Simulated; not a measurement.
## Energy of GeSi$_{7}$ along a strain of the cell

System: GeSi$_{7}$ (P-42m, 8 atoms in the cell).
Method: DFT r2SCAN, scalar-relativistic, plane waves, PAW, no spin polarisation.

The 5 runs differ only in the geometry, by a strain of the cell at fixed fractional positions. Against run 3, the strain is εxx = η and εyy = η. The structure derives from a Materials Project entry.

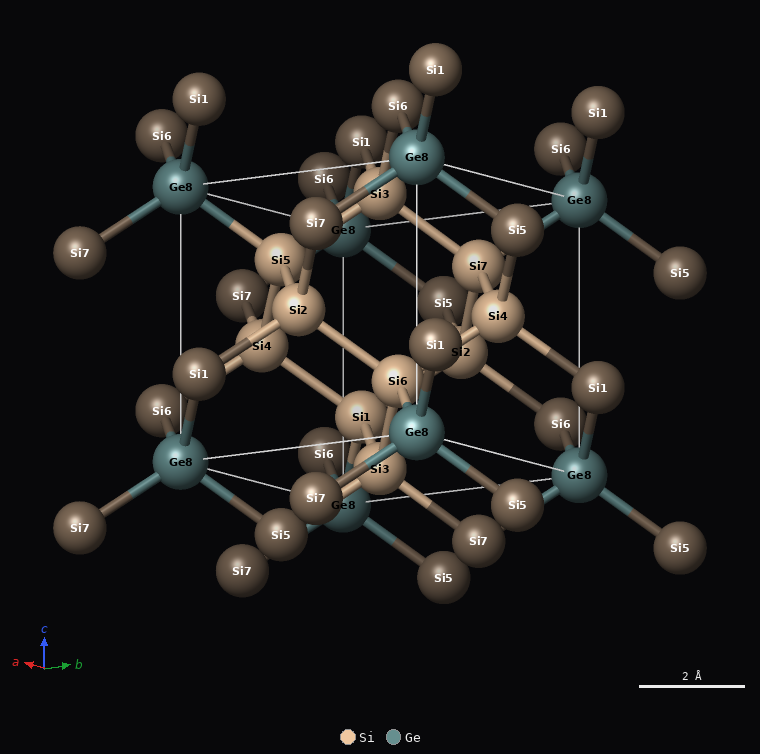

Figure 1. The structure of run 3 (ball-and-stick view of the cell of the calculation, seen at an oblique angle; neighbours outside the cell are drawn fainter; atoms are numbered from 1 in the order of the input). An atom can appear more than once, as a periodic image.

## Input of run 3
```yaml
crystal:
  lattice:
    - [5.4679684304, 0.0, 0.0]
    - [0.0, 5.4679684304, 0.0]
    - [0.0, 0.0, 5.3312692196]
  atoms:
    - { symbol: Si, position: [0.2524307582, 0.2524307582, 0.2524307582] }
    - { symbol: Si, position: [0.0, 0.5, 0.5] }
    - { symbol: Si, position: [0.5, 0.5, 0.0] }
    - { symbol: Si, position: [0.5, 0.0, 0.5] }
    - { symbol: Si, position: [0.7475692418, 0.2524307582, 0.7475692418] }
    - { symbol: Si, position: [0.7475692418, 0.7475692418, 0.2524307582] }
    - { symbol: Si, position: [0.2524307582, 0.7475692418, 0.7475692418] }
    - { symbol: Ge, position: [0.0, 0.0, 0.0] }
basis:
  ecutwfc: 500
kpoints:
  mp_grid: { grid: [6, 6, 6] }
hamiltonian:
  xc: r2scan
scf:
  occupations: { method: gaussian, width: 0.05 }
output:
  forces: true
  stress: true
  eigenvalues: true
```

Command:
```bash
dft run input.yaml --threads 2 --pin off --max-ram 5120MiB --backend cpu --events-out ev --progress --plain --runs-dir out
```

Lattice vectors (Å) and fractional positions of run 3:
```
   5.467968    0.000000    0.000000
   0.000000    5.467968    0.000000
   0.000000    0.000000    5.331269
Si  0.252431  0.252431  0.252431
Si  0.000000  0.500000  0.500000
Si  0.500000  0.500000  0.000000
Si  0.500000  0.000000  0.500000
Si  0.747569  0.252431  0.747569
Si  0.747569  0.747569  0.252431
Si  0.252431  0.747569  0.747569
Ge  0.000000  0.000000  0.000000
```

Run 4 differs from it as follows:
```diff
-    - [5.4679684304, 0.0, 0.0]
-    - [0.0, 5.4679684304, 0.0]
+    - [5.6046676412, 0.0, 0.0]
+    - [0.0, 5.6046676412, 0.0]
```

## Results, with one run withheld

| run | strain parameter η (%) | free energy per atom, from the lowest run given (meV) | pressure (GPa) | gap on the mesh (eV) |
| --- | --- | --- | --- | --- |
| 1 | −5.0000 | 104.26 | 15.71 | 0.22 |
| 2 | −2.5000 | 30.18 | 8.41 | 0.43 |
| 3 | 0.0000 | 0.00 | 2.52 | 0.39 |
| 4 | 2.5000 | ? | ? | ? |
| 5 | 5.0000 | 46.12 | −5.88 | 0.10 |

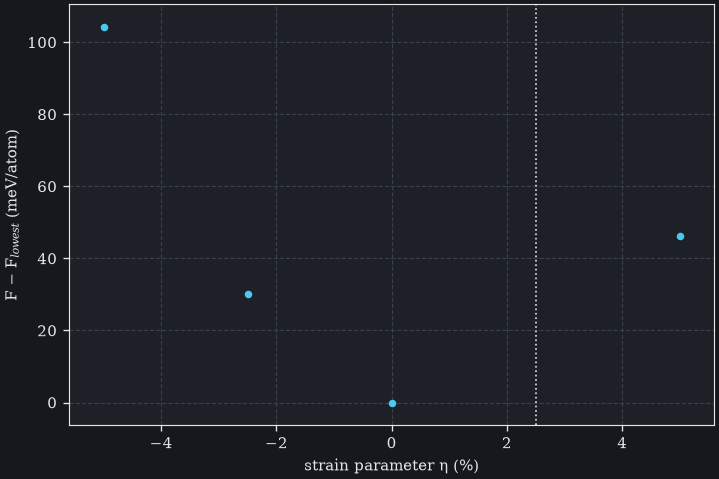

Figure 2. Free energy per atom of the runs given; the dotted line marks run 4.

What should run 4 give?

A quadratic polynomial in the coordinate, fitted to the 4 runs given, misses them by at most 1.83 meV per atom. With x = η + 0.6250, it reads F = 3.3936 − 9.5391 x + 3.0535 x² (meV per atom). At run 4 it gives 3.40 meV per atom, and the run itself gives 7.27. The fit has its minimum at η = 0.9370 %. The fit misses that run by 3.87 meV per atom. The gap on the mesh lies between 0.10 eV (run 5) and 0.43 eV (run 2); run 4 has 0.25 eV. These are gaps of this functional on this mesh, which can miss the band edges; they aren't the measured gap.

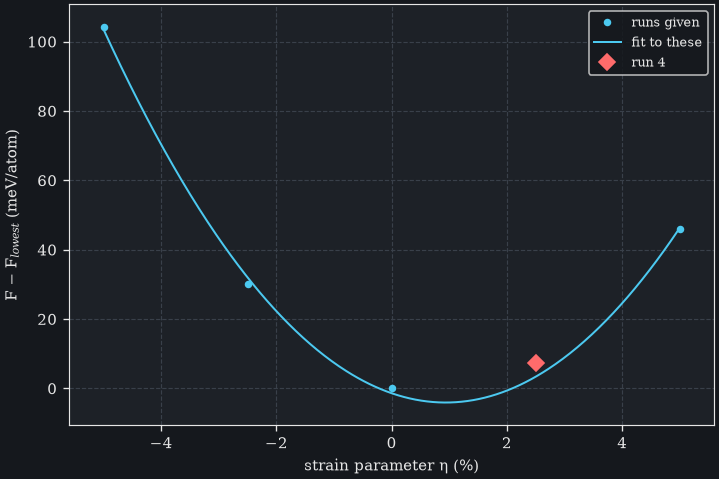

Figure 3. The fit and the withheld run.

## Output, shortened to warnings, some set-up lines, iterations and results (run 4)
```
Basis set: ecut = 500 eV, 4247 PW (Γ), exchange–correlation on 180×180×160 points (64 copies of the dense FFT grid, shifted against one another)
Symmetry: 8 space group operations
k-points: 40 of 216 (time reversal used)
Initial density: superposition of atomic densities (neutral atoms: chi_scale 0, normalization atom), corrected by the library's trained network
[...]
SCF iter   1: F=—  HF=-8776.182734 eV  |F-HF|=—  |Δ(HF+E_count)|=         —  Δρ=3.95e-3  dr2=2.93e-2  dr2_τ=4.03e-2  ethr=1.77e-3  ⟨swp⟩=7.6  Hψ=6100  notcnv=0  defer=3
SCF iter   2: F=—  HF=-8776.230108 eV  |F-HF|=—  |Δ(HF+E_count)|=   4.74e-2  Δρ=2.08e-3  dr2=6.64e-3  dr2_τ=3.88e-5  ethr=6.97e-5  ⟨swp⟩=2.1  Hψ=2525  notcnv=0  defer=119
SCF iter   3: F=—  HF=-8776.228917 eV  |F-HF|=—  |Δ(HF+E_count)|=   1.19e-3  Δρ=1.09e-3  dr2=1.62e-3  dr2_τ=1.34e-5  ethr=1.58e-5  ⟨swp⟩=2.0  Hψ=1241  notcnv=0  defer=79
SCF iter   4: F=—  HF=-8776.228535 eV  |F-HF|=—  |Δ(HF+E_count)|=   3.82e-4  Δρ=1.14e-4  dr2=1.89e-5  dr2_τ=3.31e-7  ethr=3.86e-6  ⟨swp⟩=2.6  Hψ=1559  notcnv=0  defer=79
SCF iter   5: F=—  HF=-8776.228520 eV  |F-HF|=—  |Δ(HF+E_count)|=   1.56e-5  Δρ=2.69e-5  dr2=1.35e-6  dr2_τ=1.07e-8  ethr=4.51e-8  ⟨swp⟩=2.0  Hψ=1872  notcnv=0  defer=79
SCF iter   6: F=-8776.228520 eV  HF=-8776.228520 eV  |F-HF|=5.56e-9  |Δ(HF+E_count)|=   4.64e-7  Δρ=4.80e-6  dr2=4.97e-8  dr2_τ=5.71e-10  ethr=2.38e-10  ⟨swp⟩=8.2  Hψ=5833  …
SCF 1 converged in 6 iterations: F = -8776.228520 eV  dr2 = 4.97e-8
SCF converged after 6 iterations
Free energy (F): -8776.228520 eV
Harris-Foulkes:  -8776.228520 eV  (|F-HF|=5.56e-9)
Internal energy: -8776.228520 eV  (E = F + TS)
E sigma→0 (E₀):  -8776.228520 eV
Entropy (-TS):   -0.000001 eV (-0.000 meV/atom)
Fermi energy:    6.507835 eV
--- Per-component energies (eV) ---
  E_band       = -157.289719
  E_kinetic    = 390.689725
  E_local      = -3236.384280  (includes V_loc(G=0)·N_el)
  E_nonlocal   = 593.974059
  E_hartree    = 1417.356288
  E_xc         = -428.206770
  E_vxc        = -414.174439  (∫ρ·V_xc dr)
  E_paw        = -5670.608666  (= ΣΔE_a)
  E_vpaw       = -343.482094  (= ΣTr[D̂ρ^β])
  E_aug_tail   = 0.000049  (compensation charges beyond the density's cutoff)
  E_vtau       = 17.375458  (kinetic-family band-sum trace: ∫τ·v_τ [+ j·A + Jᵃ·Aᵃ] dr)
  E_ewald      = -1841.428127
  E_core_change = -1.620797  (= ΣΔE_core)
  E_smearing   = -0.000001  (= −TS)
  E_closure    = -0.000000  (closes the sum)
  Σ components = -8776.228520   (vs F -8776.228520, Δ=0.00e0)
--- Forces (eV/Å), atoms counted from 1 ---
  atom   1  Si    -0.00047905    -0.00047905     0.01595415
  atom   2  Si    -0.00000000     0.00000000     0.00000000
  atom   3  Si    -0.00000000     0.00000000     0.00000000
  atom   4  Si     0.00000000     0.00000000     0.00000000
  atom   5  Si     0.00047905    -0.00047905    -0.01595415
  atom   6  Si     0.00047905     0.00047905     0.01595415
  atom   7  Si    -0.00047905     0.00047905    -0.01595415
  atom   8  Ge    -0.00000000     0.00000000     0.00000000
  max |Σ_I F_I| component: 2.78e-17 eV/Å
--- Stress (GPa, compression-positive) ---
       -3.764435       0.000000       0.000000
        0.000000      -3.764435      -0.000000
        0.000000      -0.000000       0.988716
  P = ⅓ Tr σ = -2.1801 GPa (-21.801 kbar)
```

Run times: 5 timed runs behind this (r2SCAN single point; inputs of 8 atoms) took 9.6 to 18 s of wall time each (median 16 s), on 2 threads of Arm Neoverse V2. The hosts were shared, and the program was a development build.
